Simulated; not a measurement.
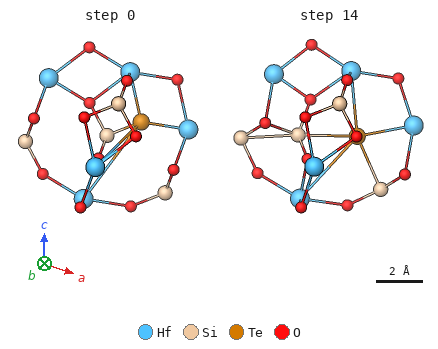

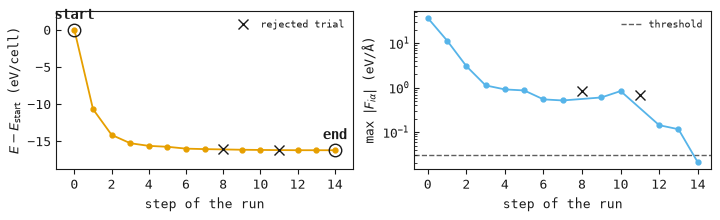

First and last geometry of a relaxation of a defect cell of composition Hf6Si6TeO23, with the history of the run. The picture is a ball-and-stick view of the atoms within 4.2 Å of the atom that moves most (axes of the cell of the calculation (origin shifted)), seen along the b axis.

Theory: DFT PBEsol, scalar-relativistic, plane waves, PAW. (plane-wave cutoff 420 eV; k-point mesh 2 × 2 × 2; occupations gaussian; smearing width 0.02 eV; no spin polarisation; atoms relaxed in a fixed cell; force threshold 0.03 eV/Å; at most 40 steps)

Did the run converge, and what did it change?

Answer. It converged. A Si atom moves most: 1.23 Å roughly along [−3 0 −1]. By element the largest moves are Si 1.23 Å, Te 0.65 Å, O 0.58 Å, Hf 0.33 Å. The cell doesn't change. Among the contacts that change: O–Si 3.532 → 1.936 Å, Si–Si 3.613 → 2.531 Å, Si–Te 1.630 → 2.614 Å, O–Si 3.308 → 2.461 Å. New near contacts form, among them: O–Si (3.53 → 1.94 Å), Si–Si (3.61 → 2.53 Å), Si–Te (3.31 → 2.57 Å). Bond angles that change, for instance: Hf–O–Si 99.1° → 144.2°, Hf–O–Si 149.3° → 105.8°, Te–Si–O 116.3° → 74.8°. Over 12 accepted moves (14 points after the start) the energy falls by 16.188 eV per cell of the calculation. The largest force component goes from 37 to 0.021 eV/Å. The line search rejected the trial steps at points 8, 11 of the run, counted from 0.

Limits of the set-up: the periodic images lie only 6.6 Å apart, so the values are limited by the cell's size.

Cost: the PBEsol relaxation behind this (36 atoms in its input) took 1.9 min of wall time on 8 threads of Arm Neoverse V1, with a peak memory of 2.3 GiB. Command: `dft run input.yaml --threads 8 --pin off --max-ram 16384MiB --backend cpu --events-out ev --progress --plain --runs-dir out`. The host was shared, and the program was a development build.
